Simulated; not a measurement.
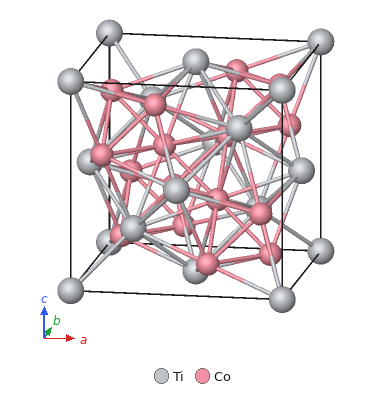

Shown here is a ball-and-stick view of the crystal, taken slightly off an axis. The box is the conventional unit cell; atoms on or close to its faces, edges and corners are drawn wherever they repeat. Cell: a = 6.66 Å, b = 6.66 Å, c = 6.66 Å, α = 90.00°, β = 90.00°, γ = 90.00°.

Origin of the cell: a structure as deposited in the Crystallography Open Database. Earlier steps of the study may have refined or changed the cell and positions. It went into a calculation with the program.

Notes on the structure:

It has the composition TiCo2. Its lattice is face-centred cubic, its space group Fd-3m (No. 227). Its structure type: cubic Laves phase (C15, MgCu₂ type). Cell content 8 Ti, 16 Co; Z = 8. Ti is coordinated by twelve Co and four Ti (about 2.8 Å to Co, 2.9 Å to Ti). The neighbours of Co are six Ti and six Co (about 2.8 Å to Ti, 2.4 Å to Co). The bonds build a three-dimensional framework.

Calculation details: DFT PBE, scalar-relativistic, plane waves, PAW; a cutoff energy of 420 eV, k-points about 0.16 Å⁻¹ apart, Gaussian smearing of 0.1 eV, collinear spins.

Which atoms carry magnetic moments in this run, and how do they order?

The state reached is ferrimagnetic. Sizes: Ti 0.3 μB and Co 0.7 μB; net moment 2.0 μB in the run's cell of 6 atoms.

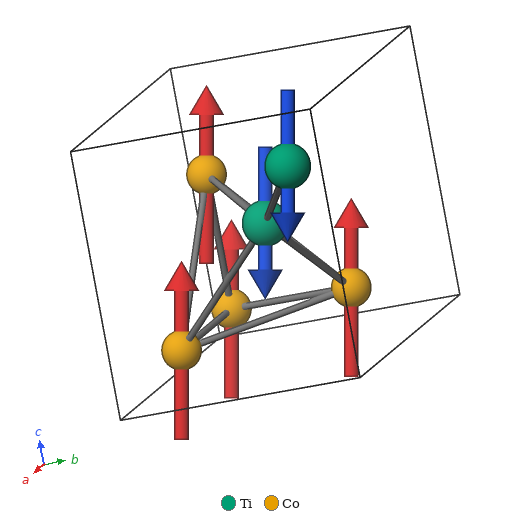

Site moments above 0.25 μB as arrows, small induced ones on non-metal atoms left out (red along the largest or up, blue against, purple across). The run's cell of 6 atoms is drawn, so axes and origin can differ from the first picture.

What does the calculation say: metal or gapped?

No gap: in this calculation bands cross the Fermi level.

What are the atomic charges by Bader's partition?

Ti +1.27 e; Co -0.63 e.

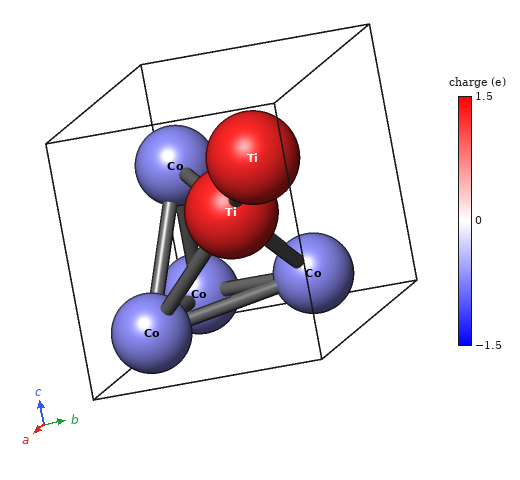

The atoms coloured by those charges. The run's cell of 6 atoms is drawn, so axes and origin can differ from the first picture.

Do the forces and the stress vanish for this geometry?

Yes. All forces vanish to within 0.01 eV/Å. The pressure is 0.0 GPa, close to zero.

Run time: a run of the calculation behind this (6 atoms in its input, 2 SCF iterations) took 1.9 min of wall time on one thread of Arm Neoverse V2. The command was `dft run input.yaml --threads 1 --pin off --max-ram 2560MiB --backend cpu --events-out ev --progress --plain --runs-dir out`. The host was shared, so the time is rough. The program was a development build.
